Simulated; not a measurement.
System: CdI2-type SnSe₂, space group P-3m1, 3 atoms in the cell, relaxed with r2SCAN+rVV10; a = 3.825 Å, c = 6.227 Å (hexagonal axes). Starting point: PBE, built-in PAW set, no spin polarisation, no spin-orbit coupling, 6×6×2 k mesh, 420 eV cutoff, fixed occupations. Many-body step: G0W0 with empty bands 235, screening cutoff 120 eV and frequency treatment contour deformation.

In PBE the smallest gap over these k points is 0.79 eV, with direct gaps of 1.13 eV at Γ, 1.40 eV at L and 2.26 eV at (0.00, 0.17, 0.00).

What does G0W0 give?

Over the k points that were corrected, the smallest gap goes from 0.79 eV in PBE ((0.00, 0.17, 0.00) to L) to 1.30 eV in G0W0 ((0.00, 0.17, 0.00) to L), a change of +0.51 eV (+65 %). Counted from the valence top, the lowest empty level moves by +0.58 eV at Γ, +0.51 eV at L and +0.62 eV at (0.00, 0.17, 0.00); over the 12 points that were corrected the shifts run from +0.51 to +0.64 eV: a spread of 0.13 eV on a mean of 0.58 eV, so one scissor shift describes this level only roughly. The quasiparticle weight (renormalisation factor) lies between 0.67 and 0.77 for the top filled and first empty levels.

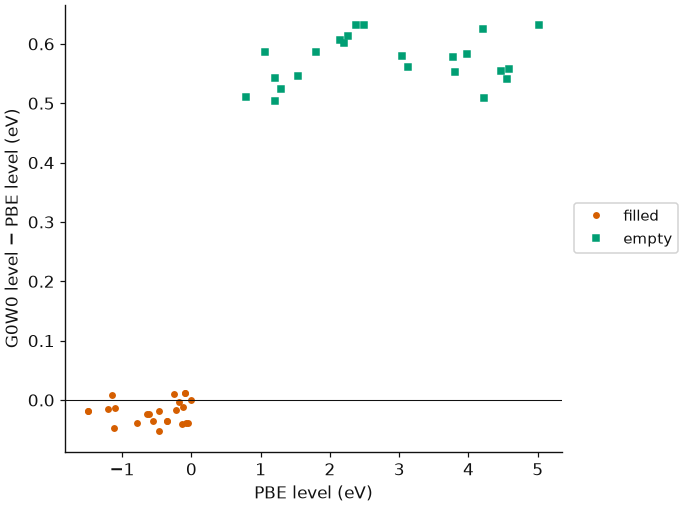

Change of each level from PBE to G0W0 against its PBE energy, both sets counted from their own valence top.

| k point | PBE direct gap (eV) | G0W0 direct gap (eV) |
| --- | --- | --- |
| Γ | 1.13 | 1.76 |
| L | 1.40 | 1.93 |
| (0.00, 0.17, 0.00) | 2.26 | 2.88 |

The k mesh is coarse (spacing up to 0.50 Å⁻¹), so the values aren't converged. The GW screening of so narrow a gap isn't settled on this k mesh. Spin-orbit coupling is left out, which matters for Sn and Se. Bands, cutoffs and mesh are finite, so these values aren't at the basis limit.

Run time: the run behind this (3 atoms in its input) took 2.6 min (wall time) on 2 threads of Intel Xeon Platinum 8488C (Sapphire Rapids), with a peak memory of 0.69 GiB. The command was `dft run input.yaml --threads 2 --pin off --max-ram 2211MiB --backend cpu --events-out ev --progress --plain --runs-dir out`. The host was shared, and the program was a development build.
